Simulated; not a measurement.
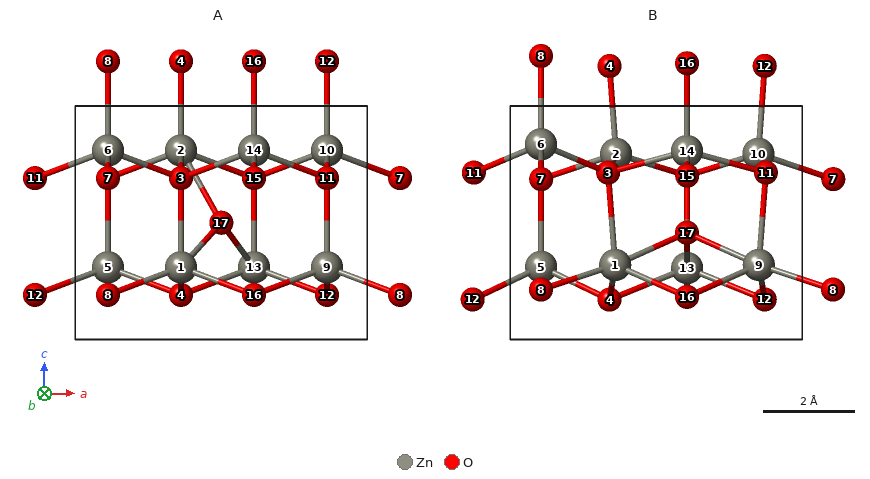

Two geometries of a defect cell of composition Zn8O9, drawn at one scale. One is the start of a relaxation, the other its converged end. The picture is a ball-and-stick view of the cell of the calculation (origin shifted), seen along the b axis.

All numbers below come from DFT PBEsol, scalar-relativistic, plane waves, PAW. Settings: plane-wave cutoff 420 eV; k-point mesh 2 × 2 × 2; occupations fermi dirac; smearing width 0.05 eV; collinear spin; atoms relaxed in a fixed cell; force threshold 0.03 eV/Å; at most 60 steps.

Which geometry has the lower energy?

Answer. Structure B is the relaxed one. It is an interstitial O in P6_3mc ZnO. The run was meant to prepare an end point of a later path (interstitial hop) calculation, from a guessed geometry; whether the relaxed structure still is that end point isn't judged here. Over 6 geometry steps the energy falls by 2.328 eV per cell of the calculation. The largest force component goes from 3.7 to 0.017 eV/Å. The largest move is that of O17, 0.82 Å along [3 −2 −1]. By element the largest moves are O 0.82 Å, Zn 0.18 Å. The cell doesn't change. Near-neighbour distances that change, for instance: Zn9–O17 2.863 → 1.952 Å, Zn2–O17 1.896 → 2.517 Å, Zn1–O16 1.956 → 2.056 Å, Zn13–O15 1.965 → 2.052 Å. New near contacts form, among them: Zn9–O17 (2.86 → 1.95 Å). Near contacts open, among them: Zn2–O17 (1.90 → 2.52 Å). Bond angles that change, for instance: O16–Zn13–O17 152.7° → 175.9°, O8–Zn1–O17 152.7° → 174.8°, O16–Zn1–O17 96.5° → 75.3°. The run took 51 s on 2 threads of Intel(R) Xeon(R) Platinum 8488C (Sapphire Rapids), on a shared host, peak memory 0.72 GiB.

Limits of the set-up: the k-point mesh may be coarse for a cell with partly filled bands; the periodic images lie only 5.1 Å apart, so the values are limited by the cell's size.
